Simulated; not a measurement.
# Calculations on SnAs

**1. Vibrations**

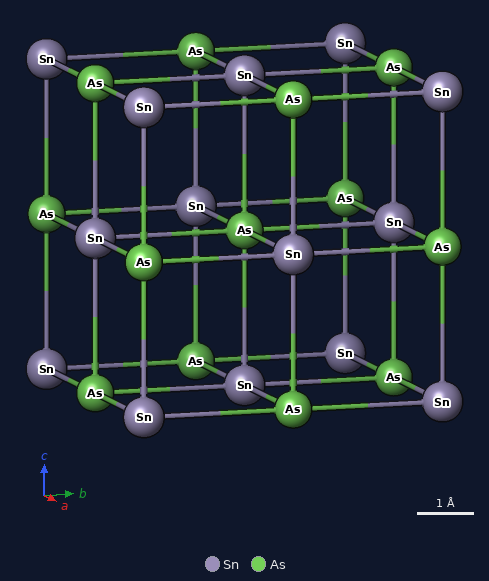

Phonons of crystalline SnAs, space group Fm-3m (No. 225), at the zone centre. The picture is a ball-and-stick view of the conventional cell (4 times the calculation's cell), seen slightly off an axis. Lengths and directions refer to the drawn axes.

Computed with DFT LDA, scalar-relativistic, plane waves, PAW. Settings: plane-wave cutoff 420 eV; k-point mesh 12 × 12 × 12; occupations fermi dirac; smearing width 0.15 eV; no spin polarisation.

The frequencies depend somewhat on the k-mesh and the smearing.

> Which optical modes does it have, at what frequencies, and is it stable there?

The calculation's cell holds 2 atoms, so there are 3 optical modes, in 1 level. The optical modes span T₁u. No level is unstable.

```tsv
level	symmetry	frequency (cm⁻¹)	activity
1	T₁u	95	infrared-active
```

In this calculation the crystal has no gap, so free carriers would screen its infrared response.

The displacement patterns (one member of each degenerate set):

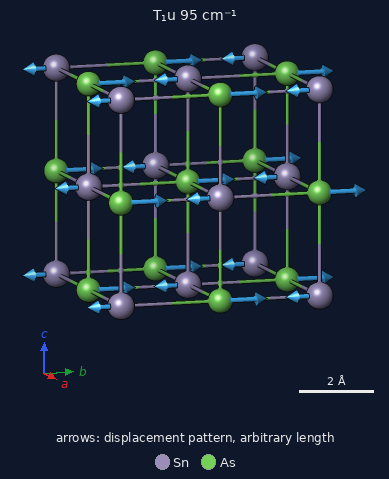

**2. Vibrations**

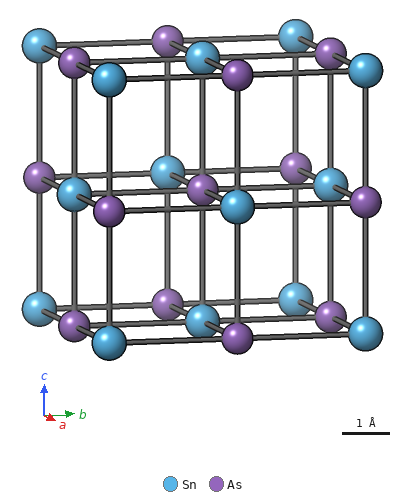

Phonons of solid SnAs at 1.02 times its rest volume, space group Fm-3m (No. 225), at the zone centre. The picture is a ball-and-stick view of the conventional cell (4 times the calculation's cell), seen slightly off an axis. Lengths and directions refer to the drawn axes.

All numbers below come from an electronic-structure code, DFT LDA, scalar-relativistic, plane waves, PAW. Settings: plane-wave cutoff 420 eV; k-point mesh 12 × 12 × 12; occupations fermi dirac; smearing width 0.15 eV; no spin polarisation.

The frequencies depend somewhat on the k-mesh and the smearing.

Q: List the optical modes.

A: The calculation's cell holds 2 atoms, so there are 3 optical modes, in 1 level. The optical modes span T₁u. No level is unstable.

```csv
level,symmetry,frequency (cm⁻¹),activity
1,T₁u,86,infrared-active
```

In this calculation the crystal has no gap, so free carriers would screen its infrared response.

The modes drawn as arrows (one member of each degenerate set):

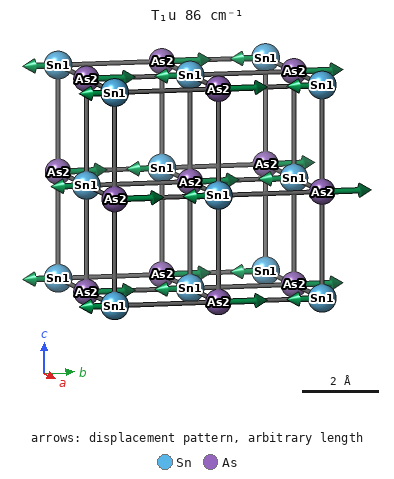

**3. One mode**

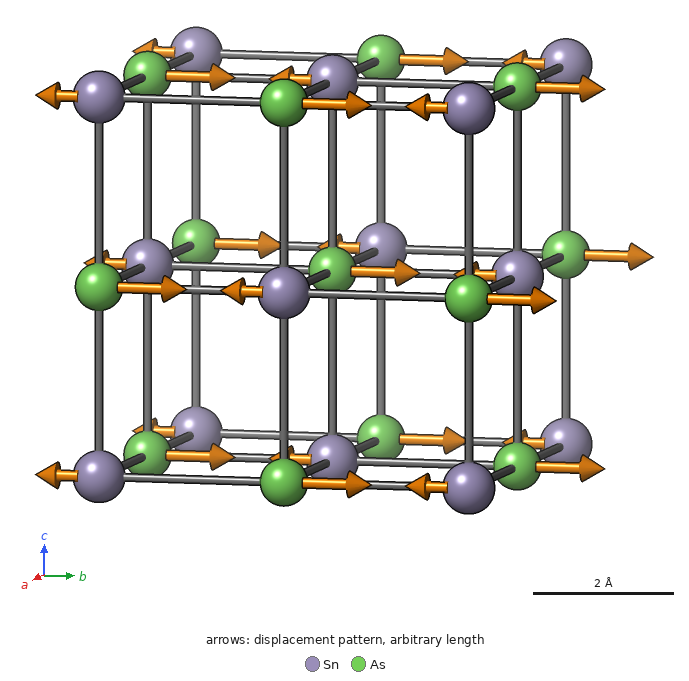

One vibrational mode of solid SnAs relaxed at 10 GPa at the zone centre. The orange arrows are the displacements of the atoms (eigenvector over the root of the mass), of arbitrary overall length and sign. Style: ball-and-stick. Shown: the conventional cell (4 times the calculation's cell), slightly off an axis. Lengths and directions refer to the drawn axes.

Computed with DFT LDA, scalar-relativistic, plane waves, PAW.

Input
```yaml
crystal:
  lattice:
    - [0.0, 2.7405188249, 2.7405188249]
    - [2.7405188249, 0.0, 2.7405188249]
    - [2.7405188249, 2.7405188249, 0.0]
  atoms:
    - { symbol: Sn, position: [0.0, 0.0, 0.0] }
    - { symbol: As, position: [0.5, 0.5, 0.5] }
basis:
  ecutwfc: 420
kpoints:
  mp_grid: { grid: [14, 14, 14] }
hamiltonian:
  xc: lda
scf:
  occupations: { method: fermi_dirac, width: 0.15 }
output:
  eigenvalues: true
phonons:
  method: dfpt
  eigenvectors: true
```

Run as
```bash
dft run input.yaml --threads 1 --pin off --max-ram 3072MiB --backend cpu --events-out ev --progress --plain --runs-dir out
```

The frequencies depend somewhat on the k-mesh and the smearing.

### Describe the mode and give its frequency.

This is the T₁u mode (triply degenerate; one member of the set is drawn) at 143 cm⁻¹, the only optical level, infrared-active by symmetry. The As sublattice moves against the Sn sublattice, along b; it stretches short As–Sn bonds (2.74 Å); the kinetic energy is shared as As 61 %, Sn 39 %. In this calculation the crystal has no gap, so free carriers would screen its infrared response.

**4. One mode**

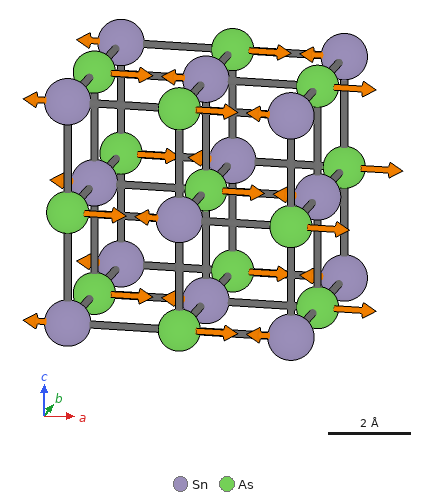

One vibrational mode of solid SnAs at 0.98 times its rest volume at the zone centre. The orange arrows give the relative displacements of the atoms. The picture is a ball-and-stick view of the conventional cell (4 times the calculation's cell), seen slightly off an axis. Lengths and directions refer to the drawn axes.

These are results of DFT LDA, scalar-relativistic, plane waves, PAW, not measurements. (plane-wave cutoff 420 eV; k-point mesh 12 × 12 × 12; occupations fermi dirac; smearing width 0.15 eV; no spin polarisation)

The frequencies depend somewhat on the k-mesh and the smearing.

> What mode is this, and where does it lie in the spectrum?

This is the T₁u mode (triply degenerate; one member of the set is drawn) at 105 cm⁻¹, the only optical level, infrared-active by symmetry. The As sublattice moves against the Sn sublattice, along a; it stretches short As–Sn bonds (2.82 Å); the kinetic energy is shared as As 61 %, Sn 39 %. In this calculation the crystal has no gap, so free carriers would screen its infrared response.

**5. Softest mode**

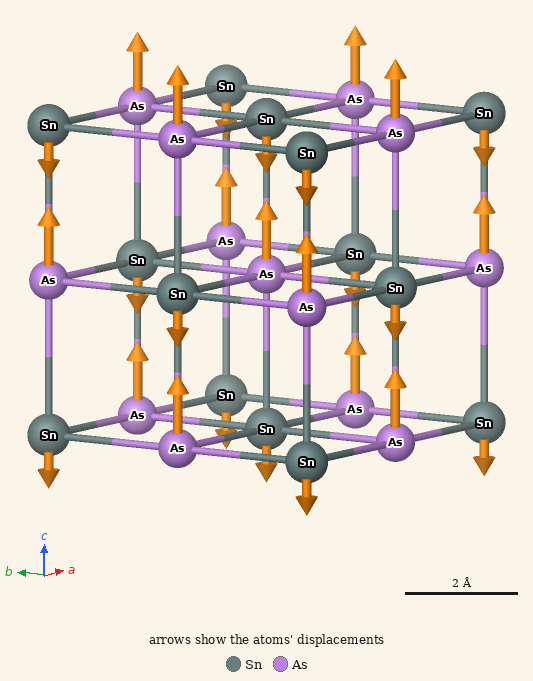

The lowest optical mode of a crystal of SnAs relaxed at 3 GPa, space group Fm-3m (No. 225), at the zone centre. The orange arrows are the displacements of the atoms (eigenvector over the root of the mass), of arbitrary overall length and sign. The picture is a ball-and-stick view of the conventional cell (4 times the calculation's cell), seen from a free direction. Lengths and directions refer to the drawn axes.

Theory: DFT LDA, scalar-relativistic, plane waves, PAW.

Input file:
```yaml
crystal:
  lattice:
    - [0.0, 2.802152302, 2.802152302]
    - [2.802152302, 0.0, 2.802152302]
    - [2.802152302, 2.802152302, 0.0]
  atoms:
    - { symbol: Sn, position: [0.0, 0.0, 0.0] }
    - { symbol: As, position: [0.5, 0.5, 0.5] }
basis:
  ecutwfc: 420
kpoints:
  mp_grid: { grid: [14, 14, 14] }
hamiltonian:
  xc: lda
scf:
  occupations: { method: fermi_dirac, width: 0.15 }
output:
  eigenvalues: true
phonons:
  method: dfpt
  eigenvectors: true
```

Run as
```bash
dft run input.yaml --threads 1 --pin off --max-ram 3072MiB --backend cpu --events-out ev --progress --plain --runs-dir out
```

The frequencies depend somewhat on the k-mesh and the smearing.

> Is the structure stable against all modes at this point?

Yes: this softest mode has a real frequency, and so have all others here. That speaks for this wave vector alone: the rest of the zone isn't judged here. This is the T₁u mode (triply degenerate; one member of the set is drawn) at 114 cm⁻¹, the only optical level, infrared-active by symmetry. The As sublattice moves against the Sn sublattice, along c; it stretches short As–Sn bonds (2.80 Å); the kinetic energy is shared as As 61 %, Sn 39 %. In this calculation the crystal has no gap, so free carriers would screen its infrared response.

Timing: 5 timed runs behind this (LDA phonon) took 43 to 64 s of wall time each (median 49 s), on one thread of AMD EPYC (Zen 3) or Arm Neoverse V1. The hosts were shared, and the program was a development build.
